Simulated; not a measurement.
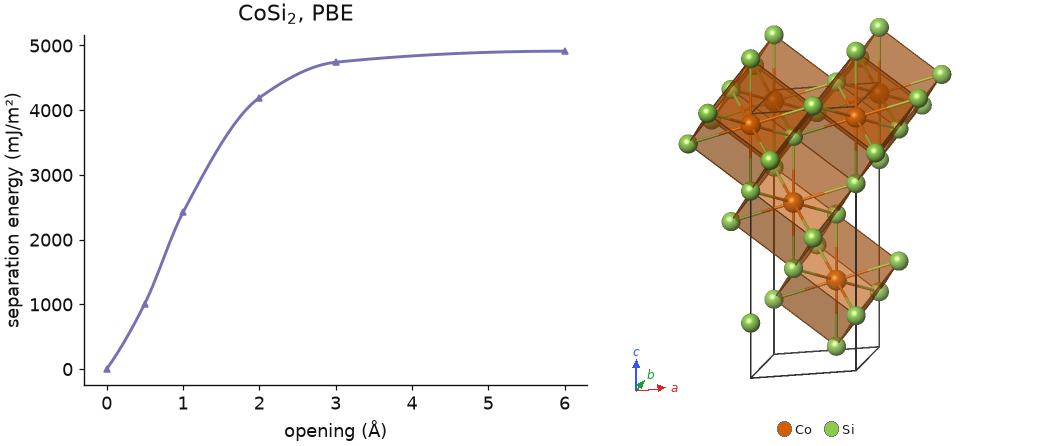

Plotted: separation energy against opening for CoSi₂, space group Fm-3m (No. 225). The cell is drawn beside the plot.

The given structure:
```xyz
9
Lattice="2.6799 -2.6799 0.0000 2.6799 0.0000 -2.6799 5.3599 5.3599 5.3599" Properties=species:S:1:pos:R:3 pbc="T T T"
Co    7.8166    2.4567    5.1366
Co    5.1366    2.4567    2.4567
Co    5.1366   -0.2232   -0.2232
Si    6.4766    1.1167    1.1167
Si    3.7967   -1.5632    1.1167
Si    6.4766    3.7967    3.7967
Si    3.7967   -1.5632   -1.5632
Si    9.1565    1.1167    1.1167
Si    3.7967    1.1167    1.1167
```

Computed with an electronic-structure code: rigid opening of a crystal across a plane by lengthening cell vector c along the normal, one cut a cell, unrelaxed, by plane-wave density functional theory with PAW datasets, free energies less that of the undisturbed cell; scalar-relativistic. Level: PBE, no spin polarisation.

- wave cutoff: 420 eV
- k mesh: 14×14×5
- occupations: Gaussian
- smearing width: 0.15 eV
- k shift: (0, 0, 0) (mesh steps)
- start: relaxed
- height of the cut: 0 (fraction of cell vector c)

From this curve and the settings, what does the calculation give for the traction at the same points?

The traction goes from −0.12 GPa at opening 0.0 Å to 0.06 GPa at 6.0 Å, not monotonically, with a high of 29.52 GPa at 0.5 Å.

| opening (Å) | traction (GPa) |
| --- | --- |
| 0.0 | −0.12 |
| 0.5 | 29.52 |
| 1.0 | 25.78 |
| 2.0 | 9.79 |
| 3.0 | 2.57 |
| 6.0 | 0.06 |

Caveats: no spin polarisation, a magnetic state may lie lower.

Run times: 6 of the runs behind this (PBE single point; inputs of 9 atoms) took 20 to 47 s of wall time each (median 31 s), on 2 threads of AMD EPYC 7R43 (Zen 3). Launch command: `dft run input.yaml --threads 2 --pin off --max-ram 5120MiB --backend cpu --events-out ev --progress --plain --runs-dir out`. The hosts were shared with other jobs. The program was a development build.
